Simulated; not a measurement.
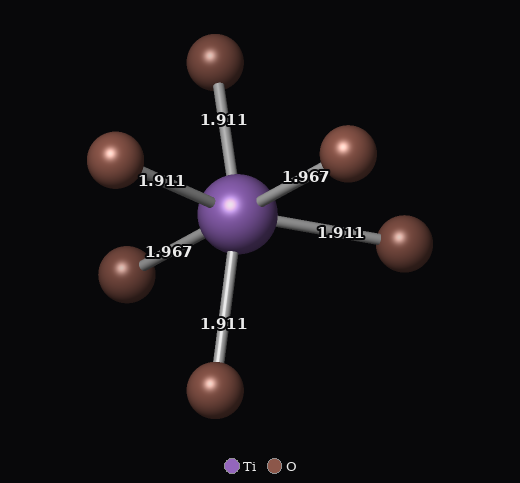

The surroundings of site Ti1 (at 0.000, 0.000, 0.000) in TiO2 in space group I4_1/amd, with bond lengths in Å.

The cell is taken from the end point of a relaxation with DFT, LDA, plane waves, PAW.

```yaml
crystal:
  lattice:
    - [3.73914, 0.00000, 0.00000]
    - [0.00000, 3.73914, 0.00000]
    - [0.00000, 0.00000, 9.45723]
  atoms:
    - { symbol: Ti, position: [0.00000, 0.00000, 0.00000] }
    - { symbol: Ti, position: [0.00000, 0.50000, 0.25000] }
    - { symbol: O, position: [0.00000, 0.00000, 0.20795] }
    - { symbol: O, position: [0.00000, 0.50000, 0.45795] }
    - { symbol: O, position: [0.00000, 0.50000, 0.04205] }
    - { symbol: O, position: [0.50000, 0.50000, 0.29205] }
    - { symbol: Ti, position: [0.50000, 0.50000, 0.50000] }
    - { symbol: Ti, position: [0.50000, 0.00000, 0.75000] }
    - { symbol: O, position: [0.50000, 0.50000, 0.70795] }
    - { symbol: O, position: [0.50000, 0.00000, 0.95795] }
    - { symbol: O, position: [0.50000, 0.00000, 0.54205] }
    - { symbol: O, position: [0.00000, 0.00000, 0.79205] }
```

Bond valence s = exp((R0 − d)/b), R0 fitted to published crystal structures with b = 0.37 Å; R0 in Å: Ti3+–O 1.778; Ti4+–O 1.801.

Which oxidation state of Ti do these bonds support?

With the Ti3+ parameters the computed sum is 4 × 0.698 + 2 × 0.600 = 3.99. With the Ti4+ parameters the computed sum is 4 × 0.743 + 2 × 0.638 = 4.25. The sum matches its own assumption best for Ti4+, which also balances the formula's charge.

And over the whole structure?

| site | x, y, z | formal valence | bond-valence sum | difference |
| --- | --- | --- | --- | --- |
| Ti1 | 0.000, 0.000, 0.000 | +4 | 4.31 | 0.31 |
| O1 | 0.000, 0.000, 0.208 | −2 | 2.15 | 0.15 |

These sums include all anions within 5 Å. The global instability index (root mean square of the differences over all atoms) is 0.22 v.u.: above 0.2, which by the usual rule of thumb marks a strained structure, or a parameter that doesn't suit the bond. Cells relaxed with LDA tend to have short bonds, which raises the sums.
